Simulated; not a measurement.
# SrFe2P2: what the fields show

Input

```
crystal:
  lattice:
    - [-1.895010939, 1.895010939, 5.6702025192]
    - [1.895010939, -1.895010939, 5.6702025192]
    - [1.895010939, 1.895010939, -5.6702025192]
  atoms:
    - { symbol: Sr, position: [0.0, 0.0, 0.0] }
    - { symbol: Fe, position: [0.75, 0.25, 0.5], spin: 4.0 }
    - { symbol: Fe, position: [0.25, 0.75, 0.5], spin: -4.0 }
    - { symbol: P, position: [0.65583807, 0.65583807, 0.0] }
    - { symbol: P, position: [0.34416193, 0.34416193, 0.0] }
basis:
  ecutwfc: 420
kpoints:
  mp_grid: { grid: [14, 14, 14] }
hamiltonian:
  xc: pbesol
scf:
  occupations: { method: gaussian, width: 0.1 }
  lower_state_search: "off"
output:
  forces: true
  stress: true
  eigenvalues: true
  populations: true
  write_density: true
  write_potential: true
  elf: true
  volumetric_format: npy
magnetization:
  spin_polarized: true
```

Run with:

```sh
dft run input.yaml --threads 1 --pin off --max-ram 2560MiB --backend cpu --events-out ev --progress --plain --runs-dir out
```

Below, planes, directions and counts refer to the conventional cell (a = 3.79 Å, b = 3.79 Å, c = 11.34 Å, α = 90.00°, β = 90.00°, γ = 90.00°).

Space group I4/mmm (the run itself found I-4m2); a cell that goes back to a database of computed crystals (as listed there, or changed since), not necessarily the ambient phase; computed pressure about −2 GPa in this cell; the program warned that a starting moment wasn't kept; spin-polarised, but the moments vanished.

These are results of DFT PBEsol, scalar-relativistic, plane waves, PAW, not measurements.

In a PAW calculation such maps are meaningful between the atoms, not at the nuclei.

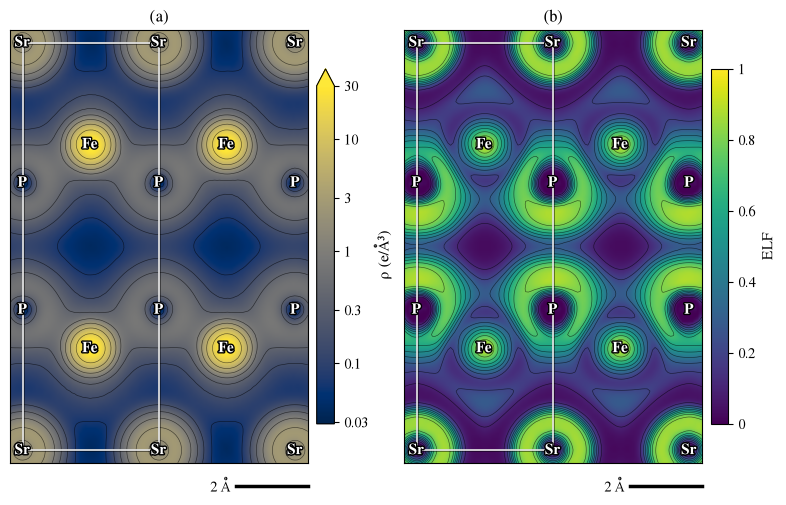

Figure 1. (a) valence pseudo-density; (b) ELF on the (100) plane of the conventional cell.

> Read the bonding off the picture.

The plane passes through Sr, Fe and P nuclei.
Fe–P (2.18 Å): ρ is about 0.68 e/Å³ halfway; the ELF peaks at about 0.75 in the valence shell of P, 0.8 Å from its nucleus, and is about 0.45 at the midpoint.
Between the atoms the lowest density in this plane is 0.04 e/Å³.
The features right at Sr and Fe lie inside the PAW spheres, where the map follows smoothed inner orbitals and isn't to be read closely.

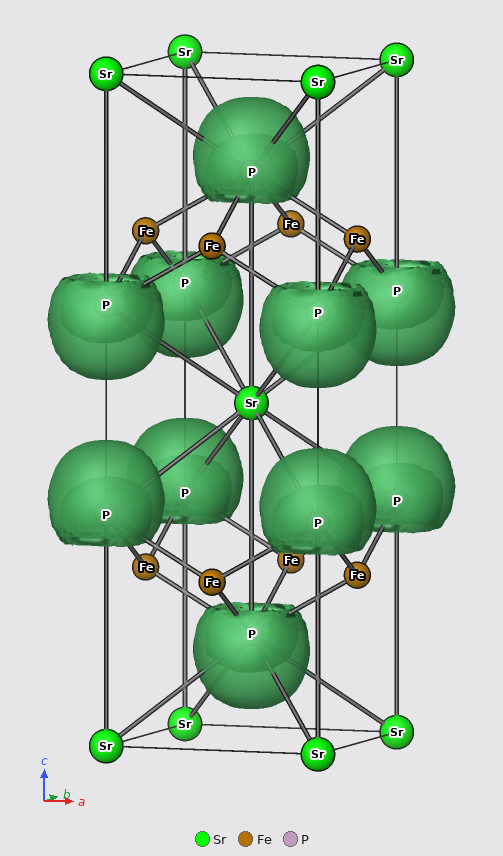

Figure 2. Isosurface of the ELF at 0.75 (green), seen slightly off an axis. Only the valence region is drawn (cores and ρ < 0.01 e/Å³ removed). Sticks mark near contacts.

> What do the ELF domains correspond to?

At this value the surface marks out four regions wrapped around P (the valence shell of each), counted in one cell of 10 atoms. Any copies at cell faces, edges or corners count once.


 Sr–P (3.21 Å): the ELF peaks at about 0.80 in the valence shell of P, 0.9 Å from its nucleus, and drops to about 0.05 between the two atoms (no localised pair shows between them).

> Metal or insulator at this level of theory?

It is gapless in this calculation (a metal or semimetal).

Timing: the PBEsol single point behind this (5 atoms in its input) took 5 min of wall time on one thread of Arm Neoverse V1, with a peak memory of 1.2 GiB. The host was shared with other jobs. The program was a development build.
